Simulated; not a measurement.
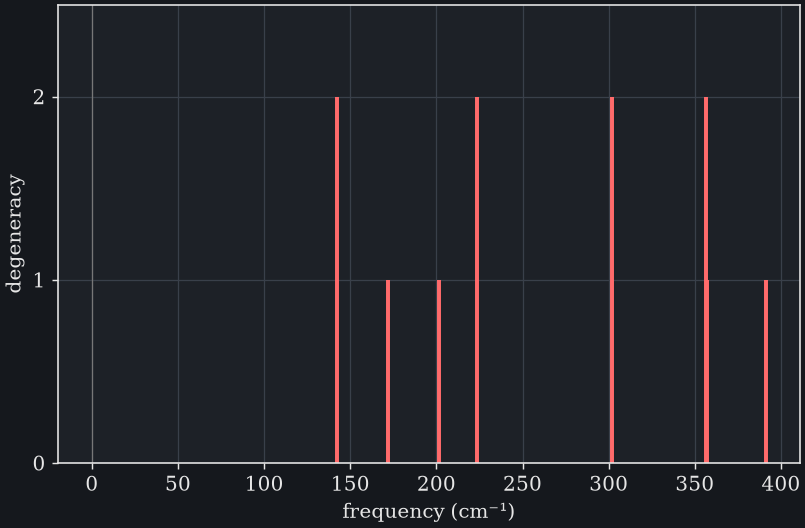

The figure shows the zone-centre optical phonon frequencies (the three acoustic modes are left out) for Al₃Cu₂, space group P-3m1 (No. 164).

Structure:
```cif
data_structure
_symmetry_space_group_name_H-M 'P 1'
_symmetry_Int_Tables_number 1
_cell_length_a 3.9970
_cell_length_b 3.9970
_cell_length_c 4.8625
_cell_angle_alpha 90.000
_cell_angle_beta 90.000
_cell_angle_gamma 120.000
_cell_volume 67.28
loop_
_atom_site_label
_atom_site_type_symbol
_atom_site_fract_x
_atom_site_fract_y
_atom_site_fract_z
_atom_site_occupancy
Al1 Al 0.00000 0.00000 0.00000 1
Al2 Al 0.33333 0.66667 0.35188 1
Al3 Al 0.66667 0.33333 0.64812 1
Cu1 Cu 0.33333 0.66667 0.84271 1
Cu2 Cu 0.66667 0.33333 0.15729 1
```

How it was computed, with an electronic-structure code: harmonic phonon frequencies at the zone centre with atoms at rest in the given cell, without the long-range term of polar modes, the three translations left out, imaginary frequencies are negative; plane waves with PAW datasets, Γ-centred k mesh. Level: LDA, no spin polarisation.

wave cutoff 420 eV; k mesh 12×12×8; occupations Fermi–Dirac; smearing width 0.15 eV; pressure 6 GPa; phonon method linear response.

This calculation gives: highest mode 391.3 cm⁻¹ and lowest optical mode 142.5 cm⁻¹.

Now the cell is expanded by 4.6 % in volume, to 14.08 Å³/atom, with shape and atoms relaxed (pressure 0 GPa against 6). What happens?

The highest mode falls from 391.3 to 361.9 cm⁻¹ (−7.5 %) and the lowest optical mode falls from 142.5 to 126.5 cm⁻¹ (−11 %). The shift of the highest mode amounts to a Grüneisen parameter of 1.73.

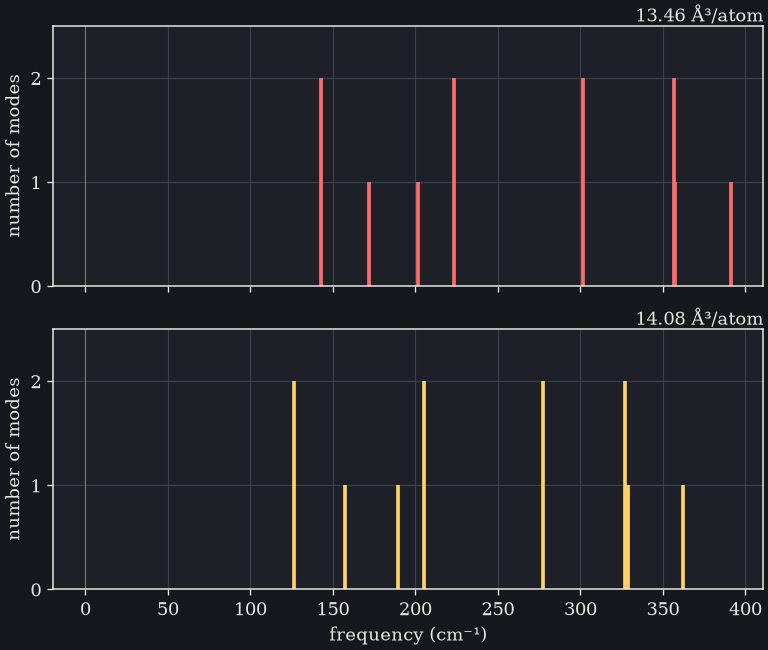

The two results together.

For both, limits of the calculation: metal sensitive to the k mesh.

Run times: of two timed runs behind this (LDA phonon), the shorter took 71 s of wall time and the longer 5 min, on 2 threads of AMD EPYC 9R45 (Zen 5) or Arm Neoverse V1. Launch command of the longer: `dft run input.yaml --threads 2 --pin off --max-ram 7168MiB --backend cpu --events-out ev --progress --plain --runs-dir out`. The hosts were shared with other jobs. The program was a development build.
